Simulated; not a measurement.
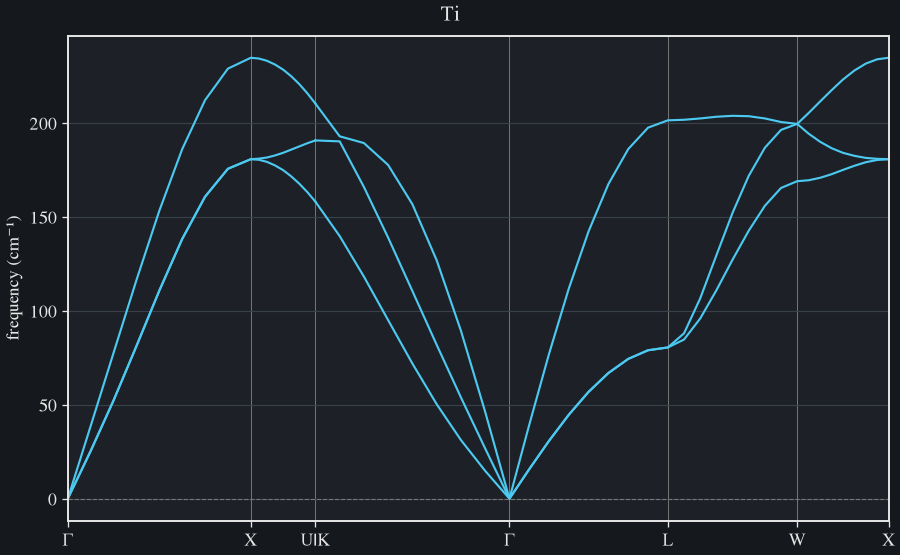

Plotted: phonon dispersion along Γ–X–U|K–Γ–L–W–X for Ti, space group Fm-3m (No. 225). Imaginary frequencies are drawn as negative.

Cell as given: a = 2.835 Å, b = 2.835 Å, c = 2.835 Å, α = 60.00°, β = 60.00°, γ = 60.00°; 1 atom.

Computed with an electronic-structure code: harmonic phonon frequencies at points of high symmetry, interpolated from the force constants of a q mesh with the long-range term in polar insulators, imaginary frequencies are negative; plane waves with PAW datasets, Γ-centred k mesh. Level: LDA, no spin polarisation.

- wave cutoff: 420 eV
- k mesh: 20×20×20
- occupations: Fermi–Dirac
- smearing width: 0.15 eV
- pressure: 0 GPa
- phonon method: linear response
- q mesh: 2×2×2

This calculation gives: highest frequency on the path 234.7 cm⁻¹ and lowest frequency at U 158.1 cm⁻¹.

Now the cell is expanded by 2.0 % in volume, to 16.43 Å³/atom. What happens?

The highest frequency on the path falls from 234.7 to 222.2 cm⁻¹ (−5.3 %) and the lowest frequency at U falls from 158.1 to 156.6 cm⁻¹ (−0.9 %). The shift of the highest frequency on the path amounts to a Grüneisen parameter of 2.76.

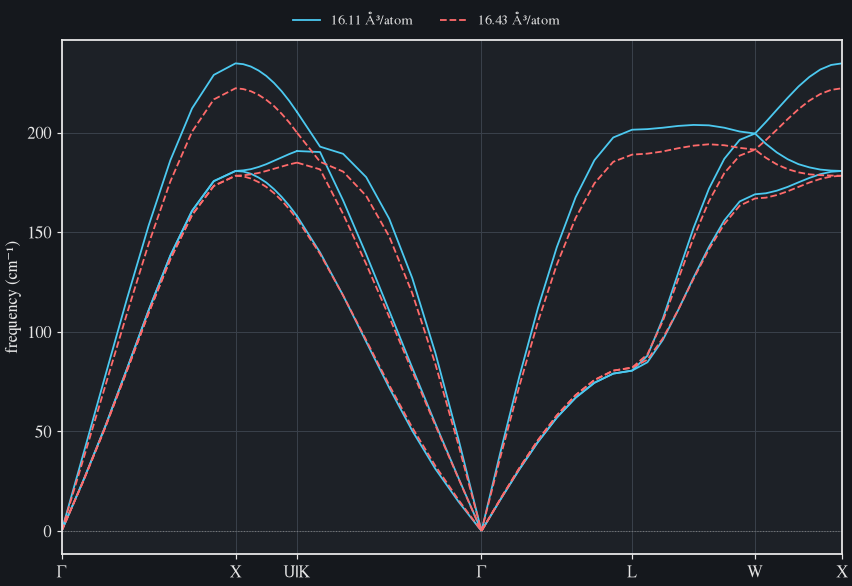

The two results together.

For both, limits of the calculation: metal sensitive to the k mesh.

Of two timed runs behind this (LDA phonon), the shorter took 57 s of wall time and the longer 62 s, on one thread of Intel Xeon Platinum 8488C (Sapphire Rapids). Launch command: `dft run input.yaml --threads 1 --pin off --max-ram 3072MiB --backend cpu --events-out ev --progress --plain --runs-dir out`. The hosts were shared with other jobs. The program was a development build.
